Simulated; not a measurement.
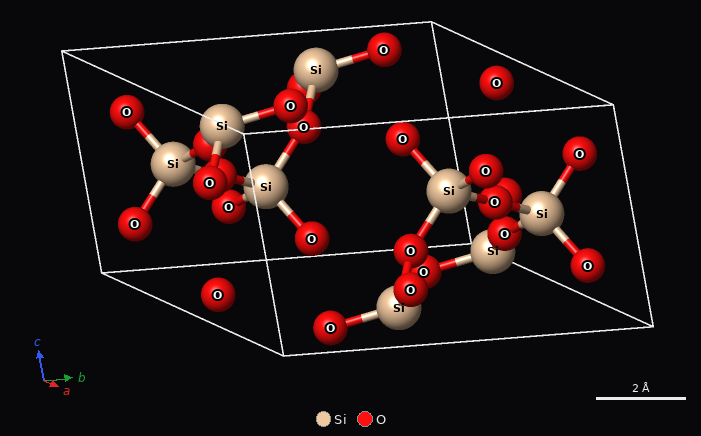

The figure gives a ball-and-stick picture of the atoms, viewed slightly off an axis. The parallelepiped is the conventional unit cell.

SiO₂, space group C2/c (No. 15), a = 10.67 Å, b = 9.03 Å, c = 5.23 Å, α = 90.00°, β = 116.59°, γ = 90.00°.

All computed values are from DFT PBE, scalar-relativistic, plane waves, PAW. Settings: plane-wave cutoff 420 eV, k-points about 0.23 Å⁻¹ apart, Gaussian smearing of 0.02 eV, no spin polarisation.

Does it come out as a metal, or with a gap?

Answer. An insulator at this level, with a gap of 5.42 eV on the k-mesh (the true edges may lie between mesh points, so the gap can be somewhat smaller).

The initial geometry was a structure listed in the Materials Project. It was relaxed with the program, DFT PBE, scalar-relativistic, plane waves, PAW under a constraint or pressure on the cell, so some stress remains.

The PBE cell relaxation behind this (12 atoms in its input) took 3.8 min of wall time on 2 threads of Intel Xeon Platinum 8581C (Emerald Rapids), with a peak memory of 0.89 GiB. The host was shared with other jobs. The program was a development build.
